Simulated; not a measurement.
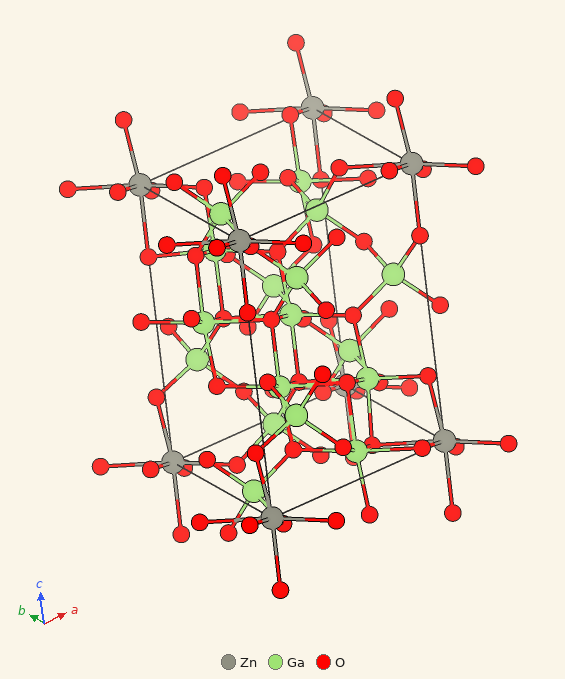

A ball-and-stick picture of a crystal structure, seen slightly off an axis. The wireframe shows the simulation cell. Some neighbours outside the box are added.

Cell dimensions are a = 7.54 Å, b = 7.65 Å, c = 8.42 Å, α = 72.48°, β = 75.38°, γ = 67.31°.

The composition is ZnGa₁₅O₂₄.

What lies around Zn?

Six O in a distorted octahedral arrangement at about 2.0 to 2.2 Å.

Is the bonded network molecular, chain-like, layered or three-dimensional?

The bonds build a three-dimensional framework.

The structure comes from a structure listed in the Materials Project, repeated into a supercell with a point defect put in. The atoms were relaxed in a fixed cell with DFT PBEsol, scalar-relativistic, plane waves, PAW.

The PBEsol relaxation behind this (40 atoms in its input) needed 40 s (wall time) on 8 threads of Arm Neoverse V1, with a peak memory of 2 GiB. The host was shared, and the program was a development build.
